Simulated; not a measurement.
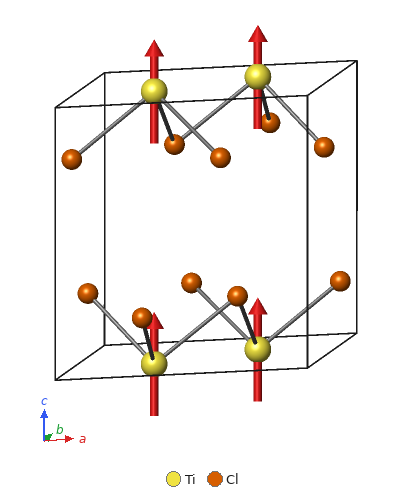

The image is a ball-and-stick drawing of a crystal, viewed slightly off an axis. One cell (the run's own, in a reduced setting) is outlined, and atoms on its boundary appear in each equivalent place. Arrows are the site magnetic moments above 0.25 μB (those induced on non-metal atoms are left out); longer means larger, and red and blue are up and down (without spin-orbit coupling the axis itself is arbitrary).

This is the state reached for TiCl₃. The numbers come from DFT PBE+D3(BJ), scalar-relativistic, plane waves, PAW, using plane waves up to 420 eV, k-points about 0.17 Å⁻¹ apart, Gaussian smearing of 0.1 eV, collinear spins.

### What is the magnetic arrangement?

Ferromagnetic (within this cell). Site moments: 2 Ti +0.7 μB. The net spin moment of the whole cell is 2.0 μB, including what lies between the atoms and on sites without an arrow.

Source of the structure: a structure listed in the Materials Project. Earlier steps of the study may have refined or changed the cell and positions. A calculation with the program used it as input.

Timing: the PBE+D3(BJ) single point behind this (8 atoms in its input) needed 4.6 min on 2 threads of Intel Xeon at 2.5 GHz (Skylake/Cascade Lake), with a peak memory of 1.4 GiB. The host was shared with other jobs. The program was a development build.
